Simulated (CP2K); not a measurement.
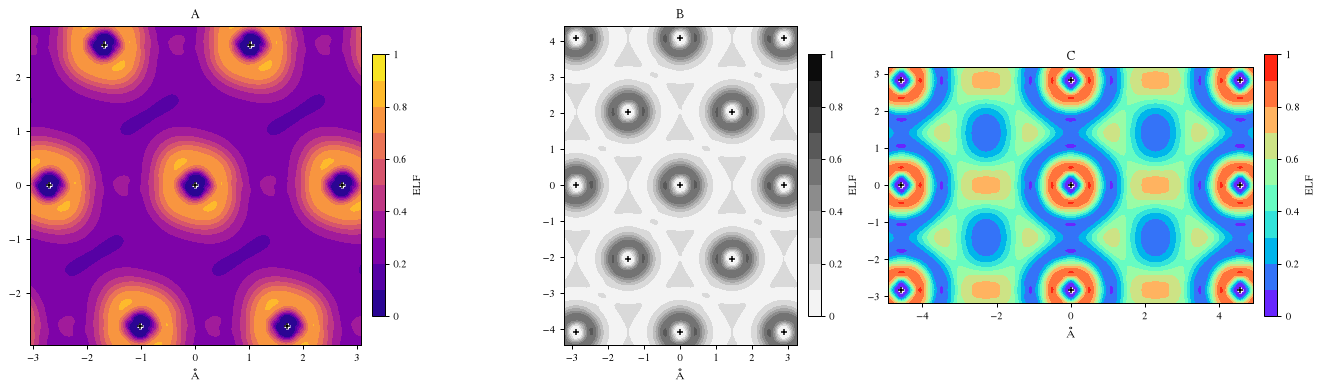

The ELF of 3 systems, each on a plane through atoms (crosses mark nuclei in the plane).

Theory: Kohn-Sham DFT of a periodic cell, PBEsol, GTH-PBE with UZH-TZVP basis (CP2K 2026.2).

System 1: Ti, the (100) plane of the conventional cell. Space group P6/mmm; a cell that goes back to a database of computed crystals (as listed there, or changed since), not necessarily the ambient phase; computed pressure about −3 GPa in this cell.

```
CELL_PARAMETERS angstrom
4.56737 0.00000 0.00000
-2.28369 3.95546 0.00000
0.00000 0.00000 2.82624
ATOMIC_POSITIONS crystal
Ti 0.66667 0.33333 0.50000
Ti 0.33333 0.66667 0.50000
Ti 0.00000 0.00000 0.00000
```

System 2: Pt, the (101̄) plane of the conventional cell. Space group P-1; a structure from a database of computed crystals, not necessarily the ambient phase; changed on purpose from its base cell (cell strained at random at fixed volume); computed pressure about −10 GPa in this cell.

System 3: Fe, the (110) plane of the conventional cell. Space group Im-3m; computed pressure about −12 GPa in this cell; spin-polarised.

```xyz
2
Lattice="1.6662 -1.1782 -2.0407 1.6662 2.3564 0.0000 1.6662 -1.1782 2.0407" Properties=species:S:1:pos:R:3 pbc="T T T"
Fe    0.0000    0.0000    0.0000
Fe    2.4993    0.0000    0.0000
```

**Match each panel to its system.**

Panel A is system 2, Pt: the plane holds Pt. Pt–Pt (2.72 Å): the ELF is about 0.30 at the midpoint (no shared electron pair shows on this line). Panel B is system 3, Fe: the plane holds Fe. Fe–Fe (2.50 Å): the ELF is about 0.10 at the midpoint. Panel C is system 1, Ti: the plane holds Ti. Ti–Ti (2.83 Å): the ELF is about 0.15 at the midpoint (no shared electron pair shows on this line).

Cost: 3 timed runs behind this took 2 to 12 min of wall time each, on one thread of Arm Neoverse V2. Launch command of the longest: `OMP_NUM_THREADS=1 cp2k.psmp -i fe_scf.inp -o fe_scf.out`. The hosts were shared with other jobs.
